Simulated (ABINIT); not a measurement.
# TaN (P-6m2) in ABINIT: convergence with nband

Aim: find how far nband must go before the results for TaN settle, at PBEsol. This setting moves, with any that are tied to it; all else stays.

Everything below comes from runs of ABINIT 10.8.3 (patched build). Logs are shortened: lines on timing, memory, paths and dates and some standing lists are left out, and cuts for length are marked. The log counts tension as positive stress, the text compression.

## Step 1: The crystal as given

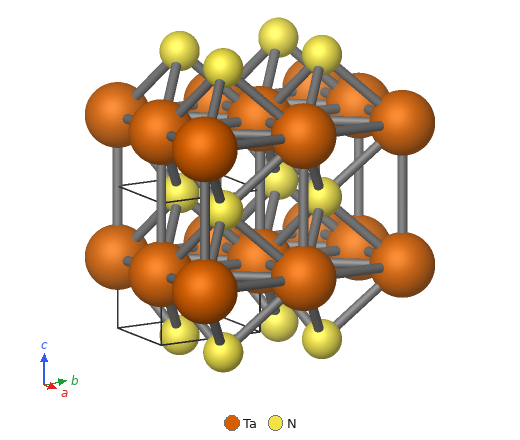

The structure, seen slightly off an axis (tantalum orange, nitrogen yellow).

## Step 2: With nband 17

File run.abi:

```
# Pseudopotentials
pp_dirpath "./"
pseudos "Ta.upf, N.upf"

# Structure
acell 3*1.0
rprim
     5.5520153542     0.0000000000     0.0000000000
    -2.7760076771     4.8081863389     0.0000000000
     0.0000000000     0.0000000000     5.4480804173
ntypat 2
znucl 73 7
natom 2
typat 1 2
xred
     0.0000000000     0.0000000000     0.5000000000
     0.6666666667     0.3333333333     0.0000000000

# Plane-wave basis
ecut 66.0

# k points
kptopt 1
ngkpt 8 8 8
nshiftk 1
shiftk 0.0 0.0 0.0

# Exchange and correlation
ixc -116133

# Bands and occupations
nband 17
occopt 3
tsmear 0.00183747

# SCF cycle
nstep 100
tolvrs 1.0e-10

# Output
iomode 3
prtwf 0
prtden 0
prteig 0
prtebands 0
enunit 1
```

Potentials or basis: PseudoDojo NC SR PBEsol v0.4 stringent.

Run with:

```
$ abinit run.abi > log 2>&1
```

run.abo:

```text
.Version 10.8.3 of ABINIT
 Symmetries : space group P-6 m 2 (#187); Bravais hP (primitive hexag.)
================================================================================
 Values of the parameters that define the memory need of the present run
     intxc =       0    ionmov =       0      iscf =       7    lmnmax =       8
     lnmax =       8     mgfft =      45  mpssoang =       4    mqgrid =    3001
     natom =       2  nloc_mem =       1    nspden =       1   nspinor =       1
    nsppol =       1      nsym =      12    n1xccc =    2501    ntypat =       2
    occopt =       3   xclevel =       2
       mpw =        3752          nfft =       81000          nkpt =          50
================================================================================
================================================================================

--------------------------------------------------------------------------------
------------- Echo of variables that govern the present computation ------------
--------------------------------------------------------------------------------
 -outvars: echo values of preprocessed input variables --------
            acell      1.0000000000E+00  1.0000000000E+00  1.0000000000E+00 Bohr
              amu      1.80947900E+02  1.40067400E+01
             ecut      6.60000000E+01 Hartree
           enunit           1
              ixc     -116133
         kptrlatt        8    0    0      0    8    0      0    0    8
          kptrlen      4.35846433E+01
            natom           2
            nband          17
            ngfft          45      45      40
             nkpt          50
            nstep         100
             nsym          12
           ntypat           2
           occopt           3
           prtden           0
        prtebands           0
           prteig           0
            prtwf           0
            rprim      5.5520153542E+00  0.0000000000E+00  0.0000000000E+00
                      -2.7760076771E+00  4.8081863389E+00  0.0000000000E+00
[... 144 lines left out ...]
 length scales=  1.000000000000  1.000000000000  1.000000000000 bohr
              =  0.529177210544  0.529177210544  0.529177210544 angstroms
 Fermi (or HOMO) energy (eV) =  14.37096   Average Vxc (eV)= -14.49640
 Eigenvalues (   eV  ) for nkpt=  50  k points:
 kpt#   1, nband= 17, wtk=  0.00195, kpt=  0.0000  0.0000  0.0000 (reduced coord)
 -54.13776  -20.43223  -20.17847  -20.17847   -5.72063   -5.72063   -5.71210   -5.70952
  -5.70952   -5.69052   -5.60147   -3.32324    9.78937    9.78937   10.14971   11.43449
  16.55909
 prteigrs : prtvol=0 or 1, do not print more k-points.

--- !EnergyTerms
iteration_state     : {dtset: 1, }
comment             : Components of total free energy in Hartree
kinetic             :  2.14336530359664E+02
hartree             :  9.85074193514906E+01
xc                  : -5.52304520424786E+01
Ewald energy        : -2.23162727127946E+02
psp_core            :  1.14897795518813E+01
local_psp           : -2.62986628826866E+02
non_local_psp       : -1.17524576624998E+02
internal            : -3.34570655359252E+02
'-kT*entropy'       : -2.28693623898801E-05
total_energy        : -3.34570678228614E+02
total_energy_eV     : -9.10413195185865E+03
band_energy         : -8.73203516878898E+00
...

 Cartesian components of stress tensor (hartree/bohr^3)
  sigma(1 1)=  1.80659673E-04  sigma(3 2)=  0.00000000E+00
  sigma(2 2)=  1.80659674E-04  sigma(3 1)=  0.00000000E+00
  sigma(3 3)=  1.87792503E-04  sigma(2 1)=  0.00000000E+00

-Cartesian components of stress tensor (GPa)         [Pressure= -5.3851E+00 GPa]
- sigma(1 1)=  5.31519109E+00  sigma(3 2)=  0.00000000E+00
- sigma(2 2)=  5.31519112E+00  sigma(3 1)=  0.00000000E+00
- sigma(3 3)=  5.52504620E+00  sigma(2 1)=  0.00000000E+00

== END DATASET(S) ==============================================================
================================================================================

 -outvars: echo values of variables after computation  --------
            acell      1.0000000000E+00  1.0000000000E+00  1.0000000000E+00 Bohr
           etotal     -3.3457067823E+02
            fcart     -3.8798815225E-28 -2.2400506414E-28 -0.0000000000E+00
                       3.8798815225E-28  2.2400506414E-28 -0.0000000000E+00
            rprim      5.5520153542E+00  0.0000000000E+00  0.0000000000E+00
                      -2.7760076771E+00  4.8081863389E+00  0.0000000000E+00
                       0.0000000000E+00  0.0000000000E+00  5.4480804173E+00
           strten      1.8065967304E-04  1.8065967431E-04  1.8779250342E-04
                       0.0000000000E+00  0.0000000000E+00  0.0000000000E+00
           xangst      0.0000000000E+00  0.0000000000E+00  1.4414999990E+00
                       1.4689999990E+00  8.4812754486E-01  0.0000000000E+00
             xred      0.0000000000E+00  0.0000000000E+00  5.0000000000E-01
                       6.6666666667E-01  3.3333333333E-01  0.0000000000E+00
 Calculation completed.
```

Run time: 3.3 min. Hardware: 1 thread of Arm Neoverse V1, shared host; peak memory 0.12 GiB.

What came out:

- Free energy: -9104.1320 eV
- Pressure: -5.4 GPa
- Band gap on the k mesh: none (metal or under the smearing width)
- Valence electrons inside the program's atomic spheres: Ta 23.20; N 5.26

## Step 3: With nband 18

Changes to run.abi since step 2:

```diff
@@ -31,3 +31,3 @@
 # Bands and occupations
-nband 17
+nband 18
 occopt 3
```

Potentials or basis: PseudoDojo NC SR PBEsol v0.4 stringent.

Run with:

```
$ abinit run.abi > log 2>&1
```

It took 3.4 min on 1 thread of Arm Neoverse V1, shared host; peak memory 0.12 GiB.

It converged, with:

| Property | Result |
| --- | --- |
| Free energy | -9104.1320 eV |
| Pressure | -5.4 GPa |
| Band gap on the k mesh | none (metal or under the smearing width) |
| Valence electrons inside the program's atomic spheres | Ta 23.20; N 5.26 |

## Step 4: With nband 19

Changes to run.abi since step 3:

```diff
@@ -31,3 +31,3 @@
 # Bands and occupations
-nband 18
+nband 19
 occopt 3
```

Run with:

```
$ abinit run.abi > log 2>&1
```

Wall time 3.2 min (1 thread of Arm Neoverse V1, shared host); peak memory 0.13 GiB.

Results (log left out):

| Property | Result |
| --- | --- |
| Free energy | -9104.1320 eV |
| Pressure | -5.4 GPa |
| Band gap on the k mesh | none (metal or under the smearing width) |
| Valence electrons inside the program's atomic spheres | Ta 23.20; N 5.26 |

## Step 5: With nband 20

Changes to run.abi since step 4:

```diff
@@ -31,3 +31,3 @@
 # Bands and occupations
-nband 19
+nband 20
 occopt 3
```

Run with:

```
$ abinit run.abi > log 2>&1
```

It took 3.2 min on 1 thread of Arm Neoverse V1, shared host; peak memory 0.13 GiB.

It converged, with:

| Property | Result |
| --- | --- |
| Free energy | -9104.1320 eV |
| Pressure | -5.4 GPa |
| Band gap on the k mesh | none (metal or under the smearing width) |
| Valence electrons inside the program's atomic spheres | Ta 23.20; N 5.26 |

## Step 6: With nband 21

Changes to run.abi since step 5:

```diff
@@ -31,3 +31,3 @@
 # Bands and occupations
-nband 20
+nband 21
 occopt 3
```

Potentials or basis: PseudoDojo NC SR PBEsol v0.4 stringent.

Run with:

```
$ abinit run.abi > log 2>&1
```

Run time: 3.3 min. Hardware: 1 thread of Arm Neoverse V1, shared host; peak memory 0.13 GiB.

The run converged. Its results:

| Property | Result |
| --- | --- |
| Free energy | -9104.1320 eV |
| Pressure | -5.4 GPa |
| Band gap on the k mesh | none (metal or under the smearing width) |
| Valence electrons inside the program's atomic spheres | Ta 23.20; N 5.26 |

## Step 7: With nband 24

Changes to run.abi since step 6:

```diff
@@ -31,3 +31,3 @@
 # Bands and occupations
-nband 21
+nband 24
 occopt 3
```

Run with:

```
$ abinit run.abi > log 2>&1
```

Wall time 3.3 min (1 thread of Arm Neoverse V1, shared host); peak memory 0.14 GiB.

Results (log left out):

```yaml
Free_energy: -9104.1320 eV
Pressure: -5.4 GPa
Band_gap_on_the_k_mesh: none (metal or under the smearing width)
Valence_electrons_inside_the_program's_atomic_spheres: Ta 23.20; N 5.26
```

## Step 8: With nband 30

Changes to run.abi since step 7:

```diff
@@ -31,3 +31,3 @@
 # Bands and occupations
-nband 24
+nband 30
 occopt 3
```

Run with:

```
$ abinit run.abi > log 2>&1
```

Wall time 3.8 min (1 thread of Arm Neoverse V1, shared host); peak memory 0.16 GiB.

Results (log left out):

* Free energy: -9104.1320 eV
* Pressure: -5.4 GPa
* Band gap on the k mesh: none (metal or under the smearing width)
* Valence electrons inside the program's atomic spheres: Ta 23.20; N 5.26

## Step 9: Summary

```csv
nband,"energy less the tightest run, at zero smearing (meV/atom)",SCF cycles,CPU time (s),peak memory (GiB)
17,0.00,19,200,0.12
18,0.00,18,200,0.12
19,0.00,16,190,0.13
20,0.00,15,190,0.13
21,0.00,15,200,0.13
24,0.00,14,200,0.14
30,0.00,12,230,0.16
```

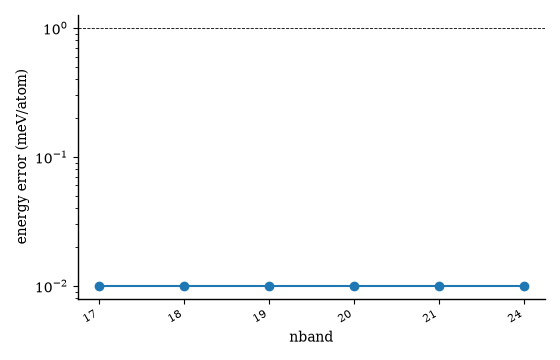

Size of the energy error against the tightest run, which is left out; errors under 0.01 meV/atom are drawn at 0.01, and the dashed line marks 1 meV/atom.

Against the tightest run, the energy stays within 1 meV/atom from 17 on. The tightest run that finished is the yardstick and may itself not be fully converged.
